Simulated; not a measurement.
# Optical-spectrum calculation, with input and output: CuO

The run: optical-spectrum calculation of CuO (4 atoms in the cell). Method and program: DFT PBE+U, scalar-relativistic, plane waves, PAW, Ueff = 4 eV on Cu d, no spin polarisation.

The structure derives from a Materials Project entry. It belongs to a series of runs on one base structure; here: independent-particle dielectric function. Figures and captions count atoms from 1; the log counts them from 0 in places.

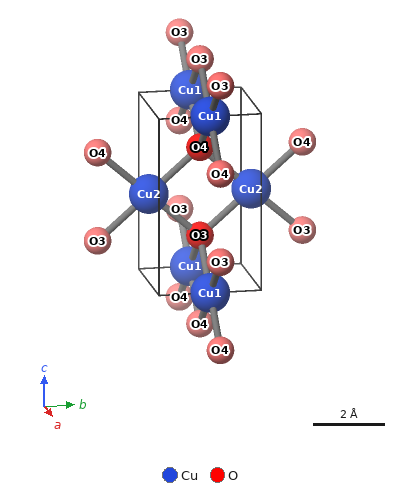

*The structure as given in the input (ball-and-stick view of the cell of the calculation, seen slightly off an axis; neighbours outside the cell are drawn fainter; atoms are numbered from 1 in the order of the input). An atom can appear more than once, as a periodic image.*

Near neighbours in the periodic cell (some may lie outside the picture): Cu has 4 O at 1.97 Å; O has 4 Cu at 1.97 Å.

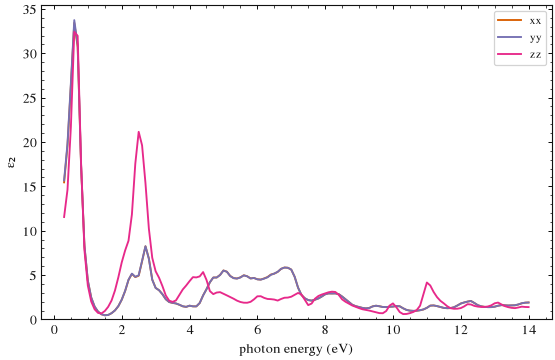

*Imaginary part of the dielectric function from interband transitions of independent particles.*

Its largest value, about 33 on average over the axes, is at 0.6 eV.

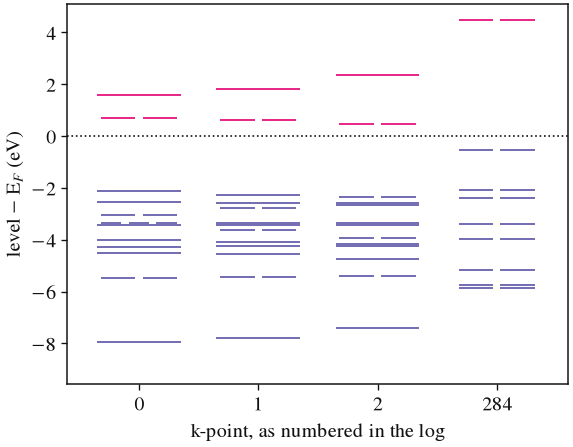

*Kohn–Sham levels near the Fermi level (dotted) at the few k-points that the log prints; levels within 0.02 eV of each other stand side by side.*

The system is metallic on the full mesh.

The input and output of the run follow.

The input
```yaml
crystal:
  lattice:
    - [2.0928547097, -2.0958357926, 0.0]
    - [2.0928547097, 2.0958357926, 0.0]
    - [0.0, 0.0, 5.1802137682]
  atoms:
    - { symbol: Cu, position: [0.0, 0.5, 0.0] }
    - { symbol: Cu, position: [0.5, 0.0, 0.5] }
    - { symbol: O, position: [0.5, 0.5, 0.25] }
    - { symbol: O, position: [0.5, 0.5, 0.75] }
basis:
  ecutwfc: 420
kpoints:
  mp_grid: { grid: [14, 14, 8] }
hamiltonian:
  xc: pbe
  hubbard: { sites: [{ species: Cu, l: d, u_eff: 4.0 }] }
scf:
  occupations: { method: fermi_dirac, width: 0.15 }
  n_extra_bands: 16
output:
  eigenvalues: true
  optics: { e_range: [0, 14], sigma: 0.1, nscf_kmesh: { grid: [24, 24, 14] } }
checkpoint:
  read: start.run
  write: ck
  compress: false
  write_wavefunctions: false
  write_every: 100000
```

Command:
```bash
dft run input.yaml --threads 2 --pin off --max-ram 7168MiB --backend cpu --events-out ev --progress --plain --runs-dir out
```

Log
```
Warning: checkpoint.read: basis.xc_grid differs: saved 2, current 1 (points along each axis for each point of the dense box; where the key is left out runs that use forces, runs that use the stress, dielectric runs by a finite field, finite-displacement phonons, runs of phonons.displacement_patterns under a GGA or a meta-GGA, phonons by method: dfpt, dielectric runs by the response, runs on support functions, runs on PAW files under a meta-GGA or a hybrid on one, runs at kind: all_electron or under a hybrid on a GGA, runs under a text's formulas of a gradient, and runs on PAW files that evaluate rPW86 or Becke's exchange or LYP's correlation can take a finer level, which can go by the root key accuracy; a number is taken as typed: the saved number, typed, holds this deck to the state's level, where the deck is accepted there); the SCF iterates at this deck's level from the saved density; a trajectory continued from that state goes on on another energy surface; basis.xc_grid: 2, typed and accepted, keeps it on the saved one
Cu: projections on atomic orbitals take those of the free atom [Ne] 3s2 3p6 3d10 4s1, of charge +0.00 (hamiltonian.pseudopotentials.projection_atoms); the dataset's partial waves leave at most 2.0e-6 of an orbital's norm unspanned inside its sphere
O: projections on atomic orbitals take those of the free atom [He] 2s2 2p4, of charge +0.00 (hamiltonian.pseudopotentials.projection_atoms); the dataset's partial waves leave at most 1.9e-8 of an orbital's norm unspanned inside its sphere
scf.n_extra_bands = 16 over 25 filled bands (N_el = 50.0): the run solves 41 bands
Engine: dft, aarch64-unknown-linux-gnu
Pseudopotentials: kind: paw
Pseudopotential: Cu, paw, valence charge 19, recommended cutoff 420 eV (normal), Cu.paw
Pseudopotential: O, paw, valence charge 6, recommended cutoff 420 eV (normal), O.paw
Functional definition: PBE
  parameter kappa = 0.804
  parameter beta = 0.06672455060314922
  exchange = pbe_x(kappa = kappa, mu = beta*pi^2/3)
  correlation = pbe_c(beta = beta)
Crystal: 4 atoms, lattice volume = 45.444 Å³
Basis set: ecut = 420 eV, 845 PW (Γ)
Bands: 41, of which v1, the nominal top of the filled ones, is band 25 counted from 1 (24 counted from 0)
Symmetry: 8 space group operations
Space group: Cccm (ITA 66), of the structure as read, at distance tolerance 3.6e-5 Å
k-points: 285 of 1568
Non-local potential: Cu, projectors of the file, l = 0: 3, l = 1: 2, l = 2: 3, l = 3: 1
Non-local potential: O, projectors of the file, l = 0: 2, l = 1: 2, l = 2: 1
PAW form: soft (Blöchl's): semilocal exchange-correlation on the pseudo side does not see the compensation charge
PAW one-centre angular grid: Cu, 590 points (default); XC on 64 Gauss nodes
PAW one-centre angular grid: O, 110 points (default); XC on 64 Gauss nodes
Initial density: read from a saved state, or passed on in memory by an earlier SCF of this step, an earlier step, the calling program or the single point that the run made first
Initial wavefunctions: pseudopotential atomic-orbital guess
Functional: x = pbe(κ = 0.804, μ = 0.2195149727645171), c = pbe(β = 0.06672455060314922)
iter 1 solved again at ethr=4.38e-8 eV; its pass at ethr=3.10e-3 eV (dr2=2.19e-5 eV) is discarded
SCF iter   1: F=—  HF=-14380.848137 eV  |F-HF|=—  |Δ(HF+E_count)|=         —  Δρ=7.33e-7  dr2=7.82e-11  ethr=4.38e-8  ⟨swp⟩=3.6  Hψ=77772  notcnv=0  defer=1
eigensolver tolerance schedule: the retry pair's looser diagonalisation over-reported the residual by 279858.60 of it (diagonalisation noise at an unbounded share of the residual, at the tolerance the schedule requests for it); recorded, not acted on — ethr = c·dr2/N_el stays at c = 1.0e-1
preconditioner: auto → LDOS  [metal: Δε(μ)=0.016 eV  Ē_g=20.141 eV  σ=0.150 eV  W_gap=0.03  n_scr=16 (ndim 8)  ℏωp=32.1 eV  f_vac=0.066  D(μ)=2.10/eV (n_scr^D=16)  β→1.0]
SCF iter   2: F=—  HF=-14380.848139 eV  |F-HF|=—  |Δ(HF+E_count)|=   1.83e-6  Δρ=4.32e-7  dr2=6.84e-11  ethr=1.00e-12  ⟨swp⟩=3.1  Hψ=25855  notcnv=0
SCF iter   3: F=—  HF=-14380.848139 eV  |F-HF|=—  |Δ(HF+E_count)|=  1.82e-11  Δρ=2.12e-7  dr2=1.07e-11  ethr=1.00e-12  ⟨swp⟩=1.0  Hψ=11642  notcnv=0
SCF iter   4: F=-14380.848139 eV  HF=-14380.848139 eV  |F-HF|=3.64e-12  |Δ(HF+E_count)|=  9.09e-12  Δρ=1.07e-7  dr2=1.65e-12  ethr=1.00e-12  ⟨swp⟩=4.9  Hψ=30916  notcnv=0
SCF 1 converged in 4 iterations: F = -14380.848139 eV  dr2 = 1.65e-12
  greatest PAW one-centre occupation: 1.000 electrons in one spin orbital (limit 2), on the Cu atom at site 1 (counted from 0), in its partial waves of l = 0
NSCF: frozen V_eff on 1256 k-points
Optics k sum: 0 of 1256 k-points
Optics k sum: 63 of 1256 k-points
Optics k sum: 126 of 1256 k-points
Optics k sum: 189 of 1256 k-points
Optics k sum: 252 of 1256 k-points
Optics k sum: 314 of 1256 k-points
Optics k sum: 377 of 1256 k-points
Optics k sum: 440 of 1256 k-points
Optics k sum: 503 of 1256 k-points
Optics k sum: 566 of 1256 k-points
Optics k sum: 628 of 1256 k-points
Optics k sum: 691 of 1256 k-points
Optics k sum: 754 of 1256 k-points
Optics k sum: 817 of 1256 k-points
Optics k sum: 880 of 1256 k-points
Optics k sum: 942 of 1256 k-points
Optics k sum: 1005 of 1256 k-points
Optics k sum: 1068 of 1256 k-points
Optics k sum: 1131 of 1256 k-points
Optics k sum: 1194 of 1256 k-points
Optics k sum: 1256 of 1256 k-points
Optics k sum: 0 of 1256 k-points
Optics k sum: 63 of 1256 k-points
Optics k sum: 126 of 1256 k-points
Optics k sum: 189 of 1256 k-points
Optics k sum: 252 of 1256 k-points
Optics k sum: 314 of 1256 k-points
Optics k sum: 377 of 1256 k-points
Optics k sum: 440 of 1256 k-points
Optics k sum: 503 of 1256 k-points
Optics k sum: 566 of 1256 k-points
Optics k sum: 628 of 1256 k-points
Optics k sum: 691 of 1256 k-points
Optics k sum: 754 of 1256 k-points
Optics k sum: 817 of 1256 k-points
Optics k sum: 880 of 1256 k-points
Optics k sum: 942 of 1256 k-points
Optics k sum: 1005 of 1256 k-points
Optics k sum: 1068 of 1256 k-points
Optics k sum: 1131 of 1256 k-points
Optics k sum: 1194 of 1256 k-points
Optics k sum: 1256 of 1256 k-points
Optics k sum: 0 of 1256 k-points
Optics k sum: 63 of 1256 k-points
Optics k sum: 126 of 1256 k-points
Optics k sum: 189 of 1256 k-points
Optics k sum: 252 of 1256 k-points
Optics k sum: 314 of 1256 k-points
Optics k sum: 377 of 1256 k-points
Optics k sum: 440 of 1256 k-points
Optics k sum: 503 of 1256 k-points
Optics k sum: 566 of 1256 k-points
Optics k sum: 628 of 1256 k-points
Optics k sum: 691 of 1256 k-points
Optics k sum: 754 of 1256 k-points
Optics k sum: 817 of 1256 k-points
Optics k sum: 880 of 1256 k-points
Optics k sum: 942 of 1256 k-points
Optics k sum: 1005 of 1256 k-points
Optics k sum: 1068 of 1256 k-points
Optics k sum: 1131 of 1256 k-points
Optics k sum: 1194 of 1256 k-points
Optics k sum: 1256 of 1256 k-points
SCF converged after 4 iterations
Free energy (F): -14380.848139 eV
Harris-Foulkes:  -14380.848139 eV  (|F-HF|=3.64e-12)
Internal energy: -14380.692370 eV  (E = F + TS)
E sigma→0 (E₀):  -14380.770255 eV
Entropy (-TS):   -0.155769 eV (-38.942 meV/atom)
Fermi energy:    9.987152 eV
--- Per-component energies (eV) ---
  E_band       = -966.135651
  E_kinetic    = 941.725062
  E_local      = -10268.828789  (includes V_loc(G=0)·N_el)
  E_nonlocal   = 884.421198
  E_hartree    = 4452.738724
  E_xc         = -322.388154
  E_vxc        = -413.699438  (∫ρ·V_xc dr)
  E_hubbard    = 1.670979  (on-site DFT+U / exact-exchange correction)
  E_vhub       = -34.636872  (the Hubbard potential's part of the band-sum identity)
  E_paw        = -3644.884710  (= ΣΔE_a)
  E_vpaw       = -980.599621  (= ΣTr[D̂ρ^β])
  E_aug_tail   = 0.005494  (compensation charges beyond the density's cutoff)
  E_ewald      = -6425.152176
  E_smearing   = -0.155769  (= −TS)
  E_closure    = 0.000000  (closes the sum)
  Σ components = -14380.848139   (vs F -14380.848139, Δ=0.00e0)
--- Band table (eV; the first three rows and the last of 285) ---
  k-point 0: bands = ["-101.7597", "-101.7591", "-59.2555", "-59.2555", "-59.2409", "-59.2358", "-58.9331", "-58.9331", "-9.3748", "-8.0832", "2.0384", "4.5170", "4.5198", "5.4765", "5.7176", "5.9787", "6.5415", "6.6273", "6.6288", "6.6328", "6.9244", "6.9247", "7.4300", "7.8823", "10.6680", "10.6715", "11.5549", "16.4377", "17.5218", "23.5232", "24.7216", "24.7234", "25.0287", "26.0503", "26.0725", "26.2235", "30.8912", "32.0421", "34.3600", "34.4223", "34.7955"]
  k-point 1: bands = ["-101.7596", "-101.7592", "-59.2555", "-59.2555", "-59.2407", "-59.2360", "-58.9331", "-58.9331", "-9.3335", "-8.1430", "2.1807", "4.5345", "4.5372", "5.4490", "5.7271", "5.9147", "6.3593", "6.3600", "6.5449", "6.6293", "7.2259", "7.2270", "7.3977", "7.7071", "10.6035", "10.6069", "11.7853", "15.8959", "18.1889", "23.5731", "24.7766", "24.7949", "24.7960", "26.0386", "26.0596", "26.0800", "30.6917", "32.3995", "34.1066", "34.7947", "34.8294"]
  k-point 2: bands = ["-101.7595", "-101.7592", "-59.2556", "-59.2555", "-59.2401", "-59.2366", "-58.9331", "-58.9331", "-9.2134", "-8.3074", "2.5870", "4.5813", "4.5834", "5.2399", "5.7509", "5.8039", "6.0455", "6.0456", "6.5548", "6.6193", "7.3130", "7.3867", "7.6302", "7.6316", "10.4342", "10.4371", "12.3311", "15.1225", "19.3186", "23.7267", "24.1136", "24.9857", "24.9860", "25.6008", "25.9987", "26.0163", "30.6190", "33.3521", "33.4555", "34.8399", "34.8753"]
  k-point 284: bands = ["-101.7582", "-101.7582", "-59.2656", "-59.2656", "-59.2365", "-59.2365", "-58.9411", "-58.9411", "-8.1146", "-8.1146", "4.1300", "4.1300", "4.2466", "4.2466", "4.8128", "4.8128", "6.0019", "6.0019", "6.6025", "6.6025", "7.6113", "7.6113", "7.9082", "7.9082", "9.4317", "9.4317", "14.4768", "14.4768", "20.6157", "20.6157", "21.7429", "21.7429", "25.6117", "25.6117", "26.5717", "26.5717", "27.3037", "27.3037", "29.9272", "29.9272", "39.7125"]
Occupation matrices written to [file]
```

Key numbers

- outcome: converged
- space group (tolerance 0.01 Å): P4₂/mmc (131)
- electrons treated: 50
- free energy: −14380.8481 eV
- Fermi energy: 9.987 eV
- gap on the k-point mesh: none (metallic)
- hardware: 2 threads of Arm Neoverse V2, 24 GiB of memory available, shared host
- wall time: 18 min (CPU time 23 min)
- peak memory: 5.6 GiB

Notes

Results are sensitive to the k-point mesh. The program warns: the optical spectrum is taken on partly filled bands. The run has no spin polarisation, so a magnetic state may lie lower.
